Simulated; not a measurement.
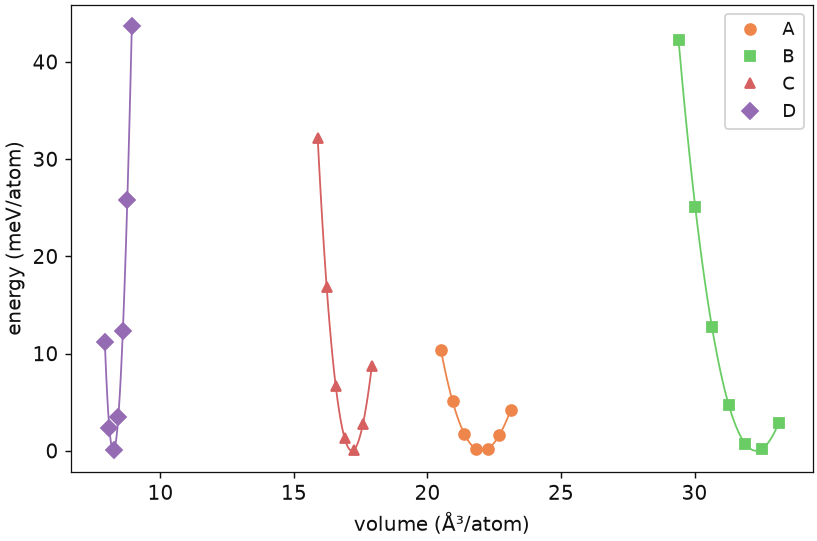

The plot gives the computed energy against volume, with one curve for each compound, for AlN, NaCl, SnTe and SrO (all in space group Fm-3m (No. 225)). The labels are replaced by letters.

Calculation: all-electron LAPW DFT, no spin polarisation; energies at scaled volumes of the given cell, shape and fractions fixed, counted from the fit's minimum, third-order Birch-Murnaghan fit. Level: r2SCAN.

- occupations: Fermi–Dirac
- smearing width: 0.05 eV
- potentials: all electron LAPW, scalar relativistic

> Which letter stands for which compound?

A: NaCl; B: SnTe; C: SrO; D: AlN.

Time and hardware: 4 timed runs behind this (r2SCAN equation of state) needed 24 to 67 s of wall time each, on one thread of various AMD EPYC, Arm Neoverse and Intel Xeon processors. Shared hosts; development build.
